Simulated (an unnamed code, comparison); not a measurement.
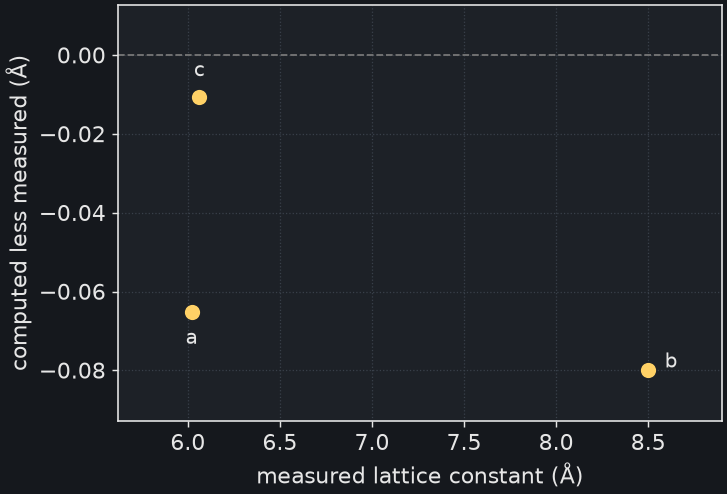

The picture above shows the comparison of calculated and measured values of the lattice constant for BaPbO₃, space group Imma (No. 74). The deviations are plotted against the measured values.

Method: density functional and related methods for the ideal system with static nuclei, beside a published experiment (unnamed code).

method LDA; wave cutoff 420 eV; k mesh 8x8x8.

The measurement: X-ray powder diffraction; ceramic.

> How well does the calculation follow the measurement?

The mean deviation, computed less measured, is −0.052 Å and the mean absolute deviation 0.052 Å; every computed value is too low.

> Which value is missed most?

The largest miss is that of b: 8.421 computed against 8.501 Å measured.

Keep in mind: about the measurement of a: orthorhombic Ibmm symmetry assumed, as no monoclinic distortion was seen; same quantity, matched by size to the short axis of the start cell; a strict Ibmm to Imma relabelling would swap the two short axes, but the paper's lengths fit only this order; about the measurement of c: orthorhombic Ibmm symmetry assumed, as no monoclinic distortion was seen; same quantity, the middle axis, matched by size to the start cell's 6.06 Å; a strict axis relabelling would swap it with the shortest; about the measurement of b: orthorhombic Ibmm symmetry assumed, as no monoclinic distortion was seen; same quantity, the long doubled axis, which is c in Ibmm and b in Imma; 300 K against static nuclei.

Notes kept with the whole set of runs made for this paper; some concern runs or levels that aren't shown here:
- Cells, moduli and phonons were computed without spin-orbit coupling.
- Plain PBE (with or without D3, U or spin-orbit coupling) is not among the levels shown.
- r2SCAN is not among the levels shown.

Cost: 4 of the runs behind this (unnamed code; inputs of 10 atoms) took 2.8 s to 4.1 min of wall time each, on 4 threads of Arm Neoverse V2 or Intel Xeon at 2.5 GHz (Skylake/Cascade Lake). Of these: LDA single point, 13 s; LDA cell relaxation, 4.1 min. Launch command: `dft run input.yaml --threads 4 --pin off --max-ram 10240MiB --backend cpu --events-out ev --progress --plain --runs-dir out`. The times give a sense of scale, and aren't a controlled comparison. The hosts were shared with other jobs. The unnamed code was a development build.
